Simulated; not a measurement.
PdSO₄

```cif
data_structure
_symmetry_space_group_name_H-M 'P 1'
_symmetry_Int_Tables_number 1
_cell_length_a 7.3199
_cell_length_b 6.3527
_cell_length_c 7.6069
_cell_angle_alpha 90.000
_cell_angle_beta 100.969
_cell_angle_gamma 90.000
_cell_volume 347.27
loop_
_atom_site_label
_atom_site_type_symbol
_atom_site_fract_x
_atom_site_fract_y
_atom_site_fract_z
_atom_site_occupancy
Pd1 Pd 0.25000 0.75000 0.50000 1
Pd2 Pd 0.75000 0.25000 0.50000 1
Pd3 Pd 0.25000 0.25000 0.00000 1
Pd4 Pd 0.75000 0.75000 0.00000 1
S1 S 0.00000 0.07190 0.25000 1
S2 S 0.50000 0.57190 0.25000 1
S3 S 0.00000 0.92810 0.75000 1
S4 S 0.50000 0.42810 0.75000 1
O1 O 0.32574 0.44388 0.20971 1
O2 O 0.82574 0.94388 0.20971 1
O3 O 0.17426 0.94388 0.29029 1
O4 O 0.67426 0.44388 0.29029 1
O5 O 0.17426 0.05612 0.79029 1
O6 O 0.67426 0.55612 0.79029 1
O7 O 0.32574 0.55612 0.70971 1
O8 O 0.82574 0.05612 0.70971 1
O9 O 0.01337 0.79498 0.59093 1
O10 O 0.51337 0.29498 0.59093 1
O11 O 0.48663 0.29498 0.90907 1
O12 O 0.98663 0.79498 0.90907 1
O13 O 0.48663 0.70502 0.40907 1
O14 O 0.98663 0.20502 0.40907 1
O15 O 0.01337 0.20502 0.09093 1
O16 O 0.51337 0.70502 0.09093 1
```

Space group C2/c; a cell that goes back to a database of computed crystals (as listed there, or changed since), not necessarily the ambient phase; started from the database structure prototype, which need not be the ambient phase.

The calculation used an electronic-structure code, DFT, PBEsol, plane waves, PAW.

### What can the converged valence pseudo-density and electron localisation function tell about the bonding?

S–O (1.49 Å): ρ is about 2.1 e/Å³ halfway; the ELF peaks at about 0.85 between the atoms; a polar covalent bond.

### Metal or insulator at this level of theory?

It is gapped, with a Kohn–Sham gap of 1.2 eV at the computed k-points, an upper bound to the gap of this method.

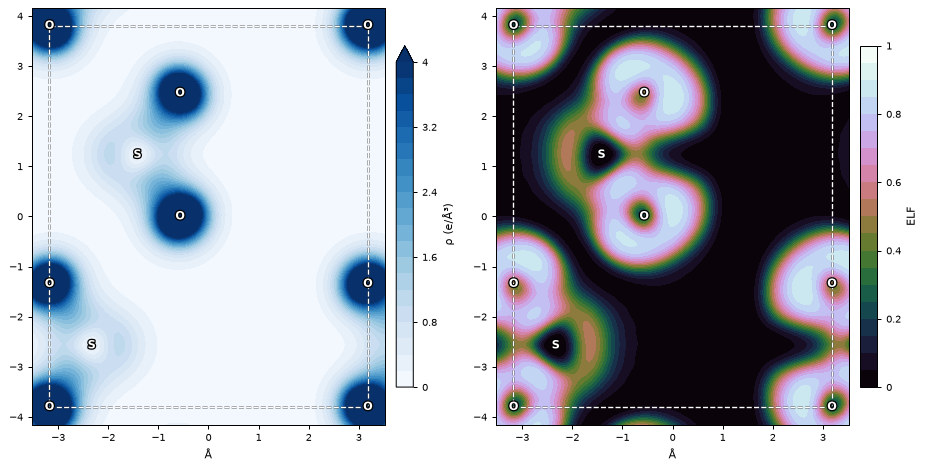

Computed valence pseudo-density and electron localisation function on the (100) plane of the conventional cell, in this order. 

The density is the valence pseudo-density of a PAW calculation; it isn't the true density close to the nuclei.

The PBEsol relaxation behind this (12 atoms in its input) needed 68 s of wall time on 4 threads of Intel Xeon Platinum 8259CL (Skylake/Cascade Lake), with a peak memory of 0.75 GiB. The command was `dft run input.yaml --threads 4 --pin off --max-ram 4608MiB --backend cpu --events-out ev --progress --plain --runs-dir out`. The host was shared, and the program was a development build.
